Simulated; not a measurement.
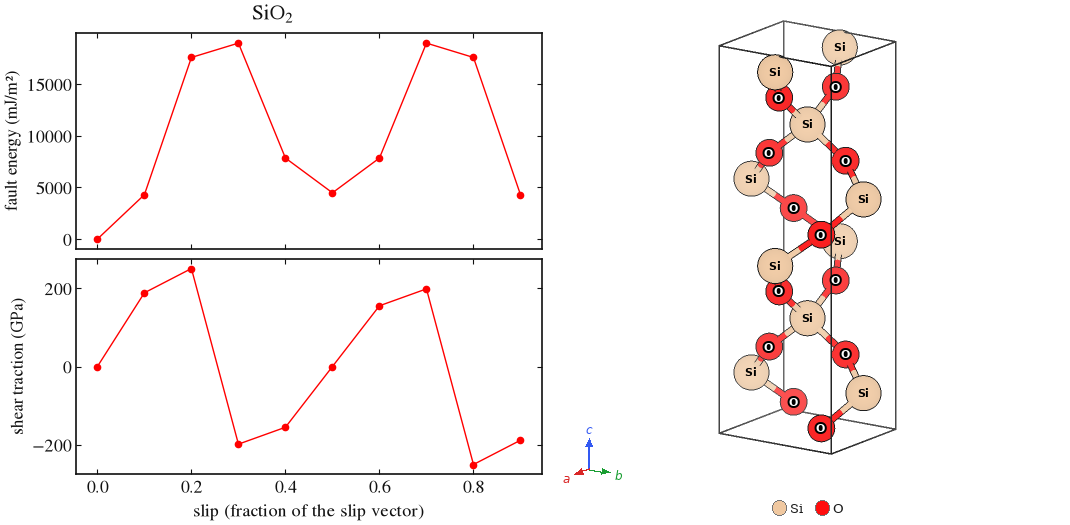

Computed with an electronic-structure code: rigid slide of a crystal across a plane by tilting cell vector c, one fault a cell, unrelaxed, by plane-wave density functional theory with PAW datasets, free energies less that of the undisturbed cell; scalar-relativistic. Level: LDA, no spin polarisation.

- wave cutoff: 420 eV
- k mesh: 5×5×2
- occupations: Gaussian
- smearing width: 0.05 eV
- k shift: (0, 0, 0) (mesh steps)
- start: relaxed
- height of the cut: 0 (fraction of cell vector c)
- slip vector: (1, -1) (multiples of cell vectors a and b)

The given structure:
```xyz
18
Lattice="-5.0387 0.0000 0.0000 -2.5193 -4.3636 0.0000 0.0000 0.0000 11.0497" Properties=species:S:1:pos:R:3 pbc="T T T"
Si   -3.7790   -2.1818    8.7477
Si   -3.7790   -2.1818    3.2228
Si   -1.2597   -2.1818   10.5893
Si   -1.2597   -2.1818    5.0645
Si   -2.5193    0.0000    6.9061
Si   -2.5193    0.0000    1.3812
O    -1.5706   -0.9068    0.4604
O    -1.5706   -0.9068    5.9853
O    -5.0387   -1.8136    9.6685
O    -5.0387   -1.8136    4.1436
O    -4.0899   -3.4569    7.8269
O    -4.0899   -3.4569    2.3020
O    -5.9875   -3.4569    0.4604
O    -5.9875   -3.4569    5.9853
O    -2.5193   -2.5501    9.6685
O    -2.5193   -2.5501    4.1436
O    -3.4681   -0.9068    7.8269
O    -3.4681   -0.9068    2.3020
```

Caption: Fault energy and shear traction against slip for SiO₂, space group P6_422 (No. 181). The cell is drawn beside the plot.

The points at slip 0.6, 0.7, 0.8 and 0.9 follow from computed ones by symmetry.

The highest fault energy among the points, a lower bound to the barrier to rigid slip along this vector, is 19000 mJ/m² at slip 0.3; a local minimum of 4480 mJ/m² at slip 0.5 lies on this line, which needn't make it a metastable fault. The shear traction goes from 0 GPa at slip 0.0 to −188 GPa at 0.9, not monotonically, with a high of 250 GPa at 0.2 and a low of −250 GPa at 0.8. The spacing at cut is 0.922 Å.

Caveats: atoms far too close at some points of the scan; odd k mesh can miss points on the zone edge.

Run times: 6 of the runs behind this (LDA single point; inputs of 18 atoms) took 3.2 to 9.9 s of wall time each (median 6.4 s), on 2 threads of AMD EPYC 9R45 (Zen 5). Launch command: `dft run input.yaml --threads 2 --pin off --max-ram 5120MiB --backend cpu --events-out ev --progress --plain --runs-dir out`. The hosts were shared with other jobs. The program was a development build.
